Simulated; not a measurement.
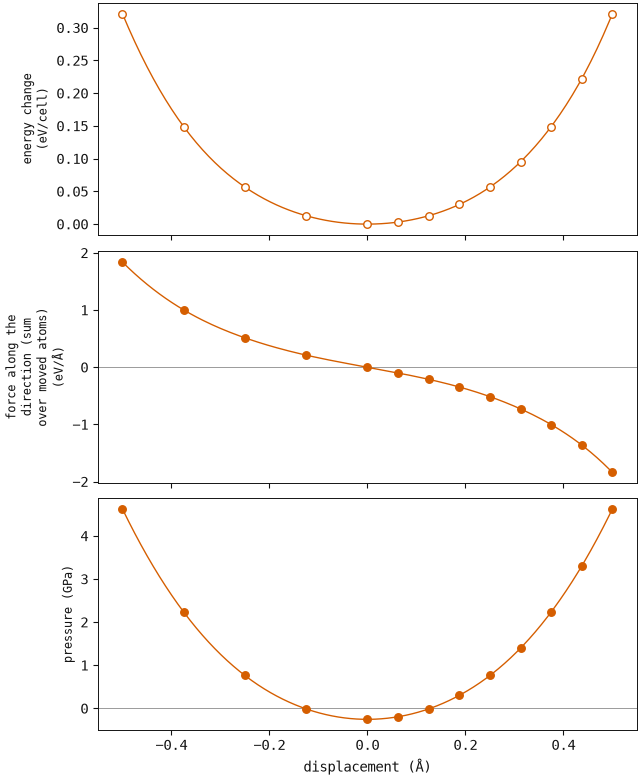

The picture above shows the energy change, force along the direction (sum over moved atoms) and pressure against displacement for HgTe, space group Fm-3m (No. 225).

Starting cell:
```xyz
2
Lattice="0.0000 3.0771 3.0771 3.0771 0.0000 3.0771 3.0771 3.0771 0.0000" Properties=species:S:1:pos:R:3 pbc="T T T"
Hg    0.0000    0.0000    0.0000
Te    3.0771    3.0771    3.0771
```

How it was computed, with an electronic-structure code: all atoms of one element of a crystal moved along a line, all else fixed, by plane-wave density functional theory with PAW datasets, free energies less that of the undisturbed cell, pressure positive in compression; scalar-relativistic. Level: PBE, no spin polarisation.

- wave cutoff: 520 eV
- k mesh: 14×14×14
- occupations: Gaussian
- smearing width: 0.15 eV
- k shift: (0, 0, 0) (mesh steps)
- start: as given
- moved element: Hg
- direction: (0, 0, 1) (Cartesian unit vector)

The points at displacement −0.375, −0.125, 0.25 and 0.5 follow from computed ones by symmetry.

> Is the given structure stable along this path?

Yes: the energy rises on both sides of the starting structure, which is therefore a minimum along this path.

> What does the force along the direction (sum over moved atoms) do across the range?

It falls from 1.84 eV/Å at displacement −0.5000 Å to −1.84 eV/Å at 0.5000 Å, and changes sign near 0.00 Å.

Caveats: reference crystal is not relaxed.

The computed values:

```csv
displacement (Å),energy change (eV/cell),force along the direction (sum over moved atoms) (eV/Å),pressure (GPa)
-0.5000,0.3216,1.84,4.628
-0.3750,0.1490,1.00,2.236
-0.2500,0.0566,0.51,0.763
-0.1250,0.0128,0.21,-0.012
0.0000,0.0000,0.00,-0.254
0.0625,0.0031,-0.10,-0.194
0.1250,0.0128,-0.21,-0.012
0.1875,0.0300,-0.35,0.302
0.2500,0.0566,-0.51,0.763
0.3125,0.0952,-0.73,1.398
0.3750,0.1490,-1.00,2.236
0.4375,0.2223,-1.36,3.304
0.5000,0.3216,-1.84,4.628
```

Timing: 9 of the runs behind this (PBE single point; inputs of 2 atoms) needed 11 to 46 s of wall time each (median 30 s), on one thread of Intel Xeon at 2.7 GHz. Launch command: `dft run input.yaml --threads 1 --pin off --max-ram 2560MiB --backend cpu --events-out ev --progress --plain --runs-dir out`. The hosts were shared, and the program was a development build.
